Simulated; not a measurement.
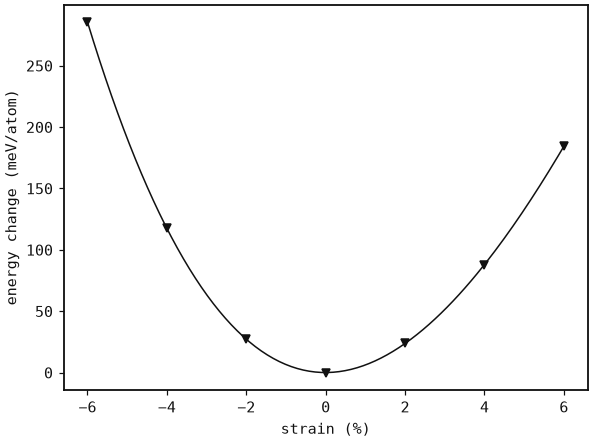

The figure shows the energy change against strain.

How it was computed, with an electronic-structure code: energy, stress and cell of a relaxed crystal along a series of strains, atoms and what the cell freedom names relaxed within the symmetry; stress is positive in compression; plane waves with PAW datasets, Γ-centred k mesh; energies extrapolated to zero smearing. Level: PBE, no spin polarisation.

> For which of these solids was it computed?
A. Al₂Ru, I4/mmm (No. 139), 14.0 Å³/atom, strain kind biaxial ab
B. Cu, Fm-3m (No. 225), 12.0 Å³/atom, strain kind uniaxial c
C. SiNi₂, P6_3/mmc (No. 194), 11.0 Å³/atom, strain kind isotropic

C, SiNi₂: energy change from 0 meV/atom to 285 meV/atom. The others give: Al₂Ru, energy change from 0.00 meV/atom to 25.92 meV/atom; Cu, energy change from 0.00 meV/atom to 12.58 meV/atom.

For Cu, limits of the calculation: given cell holds a small stress on this mesh.

For SiNi₂, limits of the calculation: no spin polarisation, a magnetic state may lie lower.

Wall times with 2 to 6 atoms in the input: PBE single point (9 runs), 4.2 to 21 s each; PBE cell relaxation (12 runs), 20 s to 2.2 min each. They ran on one thread of various AMD EPYC and Intel Xeon processors. This isn't a like-for-like benchmark. The hosts were shared with other jobs. The program was a development build.
